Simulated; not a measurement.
# Al₂Ru: a changed input and its effect

System: Al₂Ru (I4/mmm, 3 atoms in the cell).
Method of the first run: DFT PBEsol, scalar-relativistic, plane waves, PAW, PAW set soft_1, spin-polarised.

The structure derives from a Materials Project entry. Text and figures count atoms from 1; the logs count them from 0 in places.

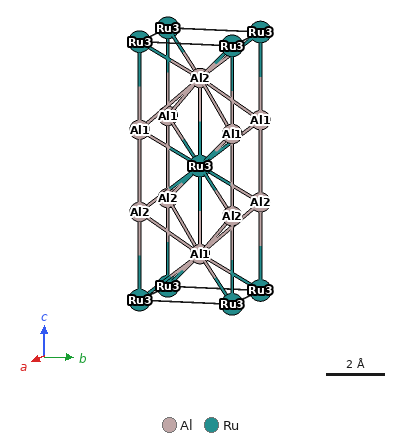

The structure (ball-and-stick view of the cell 2 times as large as that of the calculation, set on its symmetry axes, seen slightly off an axis; atoms are numbered from 1 in the order of the input). An atom can appear more than once, as a periodic image.

### The input, the first run
```yaml
crystal:
  lattice:
    - [-1.6811475493, 1.6811475493, 4.5362115427]
    - [1.6811475493, -1.6811475493, 4.5362115427]
    - [1.6811475493, 1.6811475493, -4.5362115427]
  atoms:
    - { symbol: Al, position: [0.6590805105, 0.6590805105, 0.0] }
    - { symbol: Al, position: [0.3409194895, 0.3409194895, 0.0] }
    - { symbol: Ru, position: [0.0, 0.0, 0.0], spin: 0.75 }
basis:
  ecutwfc: 420
kpoints:
  mp_grid: { grid: [20, 20, 20] }
hamiltonian:
  xc: pbesol
  pseudopotentials: { kind: paw, paw: { folder: soft_1 } }
scf:
  occupations: { method: gaussian, width: 0.15 }
  lower_state_search: "off"
output:
  forces: true
  stress: true
  eigenvalues: true
  populations: true
magnetization:
  spin_polarized: true
  initial_magnetization: 0.75
  spin_locking: { lock_magnetization: hard }
```

Command:
```bash
dft run input.yaml --threads 4 --pin off --max-ram 8192MiB --backend cpu --events-out ev --progress --plain --runs-dir out
```

Hardware: 4 threads of Arm Neoverse V2, 24 GiB of memory available, shared host.

### Output, shortened to warnings, some set-up lines, iterations and results (the first run)
```
Warning: [file] the record states the generating functional pbe (its physics header spells it `PBE`), which answers neither for hamiltonian.xc's functional nor for the pbesol family's — results may be inconsistent (PPs are generated against a specific XC)
Warning: [file] the record states the generating functional pbe (its physics header spells it `PBE`), which answers neither for hamiltonian.xc's functional nor for the pbesol family's — results may be inconsistent (PPs are generated against a specific XC)
Warning: output.stress: scf.convergence.dr2_threshold = 1e-7 eV (the SCF's general default) is looser than the 3e-10 eV advised for a printed stress (1e-10 eV for each atom of the cell: 3). What an SCF threshold leaves in a stress goes as its square root, and in the free energy as the threshold itself, and one threshold admits the most on a small cell: of the crystals measured, under no hybrid …
Basis set: ecut = 420 eV, 995 PW (Γ), FFT grids on a1+a3, a2+a3, a3, exchange–correlation on 48×48×72 points (8 copies of the dense FFT grid, shifted against one another)
Symmetry: 16 space group operations
k-points: 641 of 8000
Initial density: superposition of atomic densities (chi_scale 0.1, normalization cell, long waves kept (reshape's long-wave potential 0.00 eV rms))
[...]
SCF iter   1: F=—  HF=-6867.245380 eV  |F-HF|=—  |Δ(HF+E_count)|=         —  Δρ=4.70e-2 (↑4.70e-2 ↓3.92e-2)  dr2=5.26e0  dr2_m=3.49e-2  M=0.750 μB ∫|m|=0.768 μB  β_m=0.30  …
SCF iter   2: F=—  HF=-6866.533224 eV  |F-HF|=—  |Δ(HF+E_count)|=   7.12e-1  Δρ=1.70e-2 (↑1.61e-2 ↓1.70e-2)  dr2=4.10e-1  dr2_m=3.23e-2  M=0.750 μB ∫|m|=0.754 μB  β_m=0.34  …
SCF iter   3: F=—  HF=-6866.475752 eV  |F-HF|=—  |Δ(HF+E_count)|=   5.75e-2  Δρ=1.28e-2 (↑1.00e-2 ↓1.28e-2)  dr2=2.37e-1  dr2_m=1.69e-2  M=0.750 μB ∫|m|=0.753 μB  β_m=0.67  …
SCF iter   4: F=—  HF=-6866.400209 eV  |F-HF|=—  |Δ(HF+E_count)|=   7.55e-2  Δρ=2.20e-3 (↑2.03e-3 ↓2.20e-3)  dr2=1.12e-2  dr2_m=3.12e-4  M=0.750 μB ∫|m|=0.752 μB  β_m=0.78  …
SCF iter   5: F=—  HF=-6866.395854 eV  |F-HF|=—  |Δ(HF+E_count)|=   4.35e-3  Δρ=3.30e-4 (↑3.03e-4 ↓3.30e-4)  dr2=1.99e-4  dr2_m=5.61e-6  M=0.750 μB ∫|m|=0.751 μB  β_m=0.87  …
SCF iter   6: F=—  HF=-6866.395792 eV  |F-HF|=—  |Δ(HF+E_count)|=   6.16e-5  Δρ=7.40e-5 (↑5.97e-5 ↓7.40e-5)  dr2=1.29e-5  dr2_m=1.62e-7  M=0.750 μB ∫|m|=0.751 μB  β_m=0.94  …
SCF iter   7: F=—  HF=-6866.395786 eV  |F-HF|=—  |Δ(HF+E_count)|=   6.40e-6  Δρ=1.53e-5 (↑8.87e-6 ↓1.53e-5)  dr2=2.79e-7  dr2_m=1.11e-8  M=0.750 μB ∫|m|=0.751 μB  β_m=0.97  …
SCF iter   8: F=-6866.395786 eV  HF=-6866.395786 eV  |F-HF|=1.19e-8  |Δ(HF+E_count)|=   9.50e-8  Δρ=2.49e-6 (↑2.49e-6 ↓2.10e-6)  dr2=1.64e-8  dr2_m=2.31e-10  M=0.750 μB …
SCF 1 converged in 8 iterations: F = -6866.395786 eV  dr2 = 1.64e-8
SCF converged after 8 iterations
Stability checked in part: among states of this total moment the steps that led to this state did not find it unstable. No probe was made; neither looks for a lower state of another moment (fixed_total_moment; see scf.lower_state_search)
Magnetization: 0.7500 μB (11.3750 up, 10.6250 down)
Absolute magnetization: 0.7520 μB (∫|ρ↑−ρ↓|, with the PAW one-centre terms)
Spin contamination: 0.0028 ħ² per cell (⟨S²⟩ above its minimum at these occupations)
Per-site moments (μB) at R_I (Å): [(0.04545513365374369, 1.1472745788113974), (0.0454551336537437, 1.1472745788113972), (0.5053926920113732, 1.1472745788113972)]
Free energy (F): -6866.395786 eV
Harris-Foulkes:  -6866.395786 eV  (|F-HF|=1.19e-8)
Internal energy: -6866.370189 eV  (E = F + TS)
E sigma→0 (E₀):  -6866.382987 eV
Entropy (-TS):   -0.025597 eV (-8.532 meV/atom)
Fermi energy:    10.356408 (↑ 10.844216, ↓ 9.868600) eV
--- Per-component energies (eV) ---
  E_band       = -207.928041
  E_kinetic    = 499.239200
  E_local      = -2353.336953  (includes V_loc(G=0)·N_el)
  E_nonlocal   = 436.077066
  E_hartree    = 887.163829
  E_xc         = -240.582909
  E_vxc        = -268.905275  (∫ρ·V_xc dr)
  E_paw        = -4354.287295  (= ΣΔE_a)
  E_vpaw       = -295.336289  (= ΣTr[D̂ρ^β])
  E_aug_tail   = 0.000661  (compensation charges beyond the density's cutoff)
  E_ewald      = -1740.935363
  E_core_change = 0.291575  (= ΣΔE_core)
  E_smearing   = -0.025597  (= −TS)
  E_closure    = -0.000000  (closes the sum)
  Σ components = -6866.395786   (vs F -6866.395786, Δ=0.00e0)
--- Forces (eV/Å), atoms counted from 1 ---
  atom   1  Al     0.00000000    -0.00000000    -0.70266871
  atom   2  Al     0.00000000     0.00000000     0.70266871
  atom   3  Ru    -0.00000000     0.00000000    -0.00000000
  max |Σ_I F_I| component: 5.20e-18 eV/Å
--- Stress (GPa, compression-positive) ---
      -22.030148      -0.000000       0.000000
       -0.000000     -22.030148      -0.000000
        0.000000      -0.000000     -25.776869
  P = ⅓ Tr σ = -23.2791 GPa (-232.791 kbar)
--- Löwdin populations: 3 sites ---
  site symbol       q [e]    m [muB]
     0     Al      2.9791     0.1083
     1     Al      2.9791     0.1083
     2     Ru     15.9061     0.5251
  spilling = 0.006167 (of n_electrons = 22.000000)
```

The input of the second run differs as follows (lines with − go, lines with + come):
```diff
-    - { symbol: Ru, position: [0.0, 0.0, 0.0], spin: 0.75 }
+    - { symbol: Ru, position: [0.0, 0.0, 0.0], spin: 1.5 }
-  initial_magnetization: 0.75
+  initial_magnetization: 1.5
```

What does this change do to the results?

The total moment is fixed by the input in the first run and the second run, so the state need not be the lowest. With the same functional and potentials, the second run lies 155.4 meV per atom higher. The net moment of the cell goes from 0.75 to 1.50 μB. The pressure goes from −23.28 to −20.16 GPa. The SCF takes 9 iterations against 8.

### Output, shortened to warnings, some set-up lines, iterations and results (the second run)
```
Warning: [file] the record states the generating functional pbe (its physics header spells it `PBE`), which answers neither for hamiltonian.xc's functional nor for the pbesol family's — results may be inconsistent (PPs are generated against a specific XC)
Warning: [file] the record states the generating functional pbe (its physics header spells it `PBE`), which answers neither for hamiltonian.xc's functional nor for the pbesol family's — results may be inconsistent (PPs are generated against a specific XC)
Warning: output.stress: scf.convergence.dr2_threshold = 1e-7 eV (the SCF's general default) is looser than the 3e-10 eV advised for a printed stress (1e-10 eV for each atom of the cell: 3). What an SCF threshold leaves in a stress goes as its square root, and in the free energy as the threshold itself, and one threshold admits the most on a small cell: of the crystals measured, under no hybrid …
Basis set: ecut = 420 eV, 995 PW (Γ), FFT grids on a1+a3, a2+a3, a3, exchange–correlation on 48×48×72 points (8 copies of the dense FFT grid, shifted against one another)
Symmetry: 16 space group operations
k-points: 641 of 8000
Initial density: superposition of atomic densities (chi_scale 0.1, normalization cell, long waves kept (reshape's long-wave potential 0.00 eV rms))
[...]
SCF iter   1: F=—  HF=-6866.720399 eV  |F-HF|=—  |Δ(HF+E_count)|=         —  Δρ=5.21e-2 (↑5.21e-2 ↓3.46e-2)  dr2=4.96e0  dr2_m=1.43e-1  M=1.500 μB ∫|m|=1.515 μB  β_m=0.30  …
SCF iter   2: F=—  HF=-6866.038814 eV  |F-HF|=—  |Δ(HF+E_count)|=   6.82e-1  Δρ=2.06e-2 (↑2.06e-2 ↓1.87e-2)  dr2=4.13e-1  dr2_m=9.35e-2  M=1.500 μB ∫|m|=1.501 μB  β_m=0.35  …
SCF iter   3: F=—  HF=-6865.986609 eV  |F-HF|=—  |Δ(HF+E_count)|=   5.22e-2  Δρ=1.43e-2 (↑1.12e-2 ↓1.43e-2)  dr2=2.01e-1  dr2_m=4.26e-2  M=1.500 μB ∫|m|=1.500 μB  β_m=0.68  …
SCF iter   4: F=—  HF=-6865.932083 eV  |F-HF|=—  |Δ(HF+E_count)|=   5.45e-2  Δρ=1.40e-3 (↑1.32e-3 ↓1.40e-3)  dr2=6.16e-3  dr2_m=5.09e-5  M=1.500 μB ∫|m|=1.500 μB  β_m=0.84  …
SCF iter   5: F=—  HF=-6865.929699 eV  |F-HF|=—  |Δ(HF+E_count)|=   2.38e-3  Δρ=3.49e-4 (↑2.42e-4 ↓3.49e-4)  dr2=1.33e-4  dr2_m=1.12e-5  M=1.500 μB ∫|m|=1.500 μB  β_m=0.92  …
SCF iter   6: F=—  HF=-6865.929650 eV  |F-HF|=—  |Δ(HF+E_count)|=   4.95e-5  Δρ=9.02e-5 (↑4.46e-5 ↓9.02e-5)  dr2=1.28e-5  dr2_m=4.42e-7  M=1.500 μB ∫|m|=1.500 μB  β_m=0.95  …
SCF iter   7: F=—  HF=-6865.929643 eV  |F-HF|=—  |Δ(HF+E_count)|=   6.56e-6  Δρ=1.45e-5 (↑1.21e-5 ↓1.45e-5)  dr2=4.52e-7  dr2_m=1.57e-8  M=1.500 μB ∫|m|=1.500 μB  β_m=0.97  …
SCF iter   8: F=-6865.929643 eV  HF=-6865.929643 eV  |F-HF|=1.98e-8  |Δ(HF+E_count)|=   1.18e-7  Δρ=3.93e-6 (↑2.67e-6 ↓3.93e-6)  dr2=2.63e-8  dr2_m=8.49e-10  M=1.500 μB …
SCF iter   9: F=-6865.929643 eV  HF=-6865.929643 eV  |F-HF|=7.99e-10  |Δ(HF+E_count)|=   3.51e-9  Δρ=7.20e-7 (↑7.20e-7 ↓6.61e-7)  dr2=1.07e-9  dr2_m=3.59e-11  M=1.500 μB …
SCF 1 converged in 9 iterations: F = -6865.929643 eV  dr2 = 1.07e-9
SCF converged after 9 iterations
Stability checked in part: among states of this total moment the steps that led to this state did not find it unstable. No probe was made; neither looks for a lower state of another moment (fixed_total_moment; see scf.lower_state_search)
an eigenvalue changed by more than its tolerance at an iteration that met the thresholds in force, so the SCF went on 1 time: the last check found none over its tolerance
Magnetization: 1.5000 μB (11.7500 up, 10.2500 down)
Absolute magnetization: 1.5003 μB (∫|ρ↑−ρ↓|, with the PAW one-centre terms)
Spin contamination: 0.0073 ħ² per cell (⟨S²⟩ above its minimum at these occupations)
Per-site moments (μB) at R_I (Å): [(0.08158126561734752, 1.1472745788113974), (0.08158126561734748, 1.1472745788113972), (1.0652506346469282, 1.1472745788113972)]
Free energy (F): -6865.929643 eV
Harris-Foulkes:  -6865.929643 eV  (|F-HF|=7.99e-10)
Internal energy: -6865.898629 eV  (E = F + TS)
E sigma→0 (E₀):  -6865.914136 eV
Entropy (-TS):   -0.031014 eV (-10.338 meV/atom)
Fermi energy:    10.599871 (↑ 11.391046, ↓ 9.808696) eV
--- Per-component energies (eV) ---
  E_band       = -207.702535
  E_kinetic    = 499.818066
  E_local      = -2353.623039  (includes V_loc(G=0)·N_el)
  E_nonlocal   = 436.789337
  E_hartree    = 886.980764
  E_xc         = -240.645325
  E_vxc        = -268.977800  (∫ρ·V_xc dr)
  E_paw        = -4354.575306  (= ΣΔE_a)
  E_vpaw       = -295.673037  (= ΣTr[D̂ρ^β])
  E_aug_tail   = 0.000662  (compensation charges beyond the density's cutoff)
  E_ewald      = -1740.935363
  E_core_change = 0.291575  (= ΣΔE_core)
  E_smearing   = -0.031014  (= −TS)
  E_closure    = 0.000000  (closes the sum)
  Σ components = -6865.929643   (vs F -6865.929643, Δ=0.00e0)
--- Forces (eV/Å), atoms counted from 1 ---
  atom   1  Al     0.00000000    -0.00000000    -0.69005807
  atom   2  Al    -0.00000000    -0.00000000     0.69005807
  atom   3  Ru    -0.00000000     0.00000000    -0.00000000
  max |Σ_I F_I| component: 3.47e-18 eV/Å
--- Stress (GPa, compression-positive) ---
      -18.593688       0.000000       0.000000
        0.000000     -18.593688      -0.000000
        0.000000      -0.000000     -23.284352
  P = ⅓ Tr σ = -20.1572 GPa (-201.572 kbar)
--- Löwdin populations: 3 sites ---
  site symbol       q [e]    m [muB]
     0     Al      3.0075     0.1874
     1     Al      3.0075     0.1874
     2     Ru     15.8501     1.1124
  spilling = 0.006133 (of n_electrons = 22.000000)
```

### The two runs side by side

| quantity | the first run | the second run |
| --- | --- | --- |
| outcome | converged | converged |
| free energy per atom (eV) | −2288.7986 | −2288.6432 |
| energy per atom, smearing taken to zero (eV) | −2288.7943 | −2288.6380 |
| gap on the mesh (eV) | 0.00 | 0.00 |
| net moment of the cell (μB) | 0.75 | 1.50 |
| absolute moment of the cell (μB) | 0.75 | 1.50 |
| pressure (GPa) | −23.28 | −20.16 |
| largest force (eV/Å) | 0.703 | 0.690 |
| SCF iterations | 8 | 9 |
| irreducible k-points | 641 | 641 |
| plane waves at Γ | 995 | 995 |
| wall time (shared host) | 17 s | 21 s |

For both runs: Warnings: the PAW datasets were made with another functional; the SCF threshold is looser than advised for the printed stress. For the first run: The cell is under a tension of 23 GPa at this level, so it is not at its volume of zero pressure. For the second run: The cell is under a tension of 20 GPa at this level, so it is not at its volume of zero pressure.
